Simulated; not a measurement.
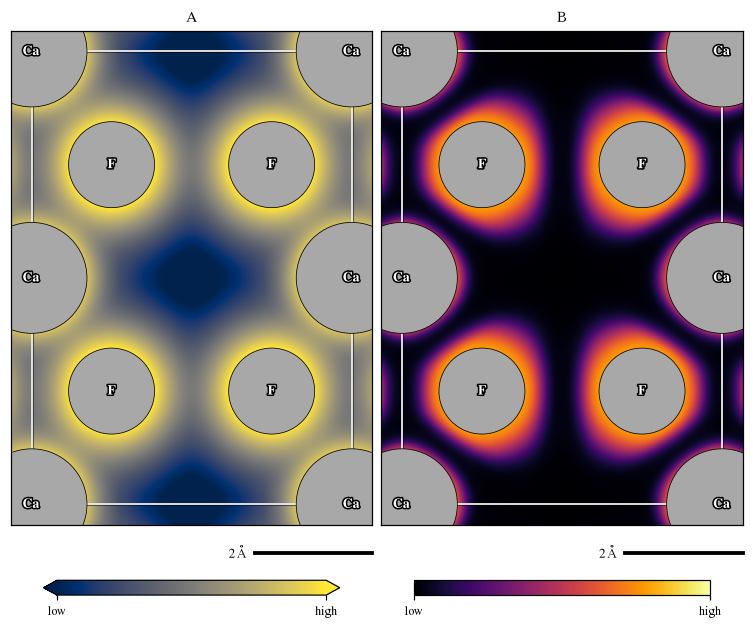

CaF2: 2 fields on the (011) plane of the conventional cell, with unlabelled colour scales. Grey discs cover the atomic cores.

Space group Fm-3m; computed pressure about −6 GPa in this cell.

Theory: DFT, LDA, PAW with the program's default frozen-core files, scalar-relativistic.

```cif
data_structure
_symmetry_space_group_name_H-M 'P 1'
_symmetry_Int_Tables_number 1
_cell_length_a 5.4625
_cell_length_b 5.4625
_cell_length_c 5.4625
_cell_angle_alpha 90.000
_cell_angle_beta 90.000
_cell_angle_gamma 90.000
_cell_volume 163.00
loop_
_atom_site_label
_atom_site_type_symbol
_atom_site_fract_x
_atom_site_fract_y
_atom_site_fract_z
_atom_site_occupancy
Ca1 Ca 0.00000 0.00000 0.00000 1
Ca2 Ca 0.50000 0.50000 0.00000 1
Ca3 Ca 0.50000 0.00000 0.50000 1
Ca4 Ca 0.00000 0.50000 0.50000 1
F1 F 0.25000 0.25000 0.25000 1
F2 F 0.75000 0.75000 0.25000 1
F3 F 0.75000 0.25000 0.75000 1
F4 F 0.25000 0.75000 0.75000 1
F5 F 0.75000 0.25000 0.25000 1
F6 F 0.25000 0.75000 0.25000 1
F7 F 0.25000 0.25000 0.75000 1
F8 F 0.75000 0.75000 0.75000 1
```

Which field does each panel show? The fields are: electron localisation function and valence pseudo-density.

Panel A: valence pseudo-density. Panel B: electron localisation function. From the grid: Ca–F (2.37 Å): ρ is about 0.23 e/Å³ halfway; the ELF is about 0.05 at the midpoint: a closed-shell, largely ionic contact.

Timing: the run behind this (3 atoms in its input) needed 12 s of wall time on one thread of Arm Neoverse V2, with a peak memory of 0.34 GiB. Launch command: `dft run input.yaml --threads 1 --pin off --max-ram 4096MiB --backend cpu --events-out ev --progress --plain --runs-dir out`. The host was shared, so the time is rough. The program was a development build.
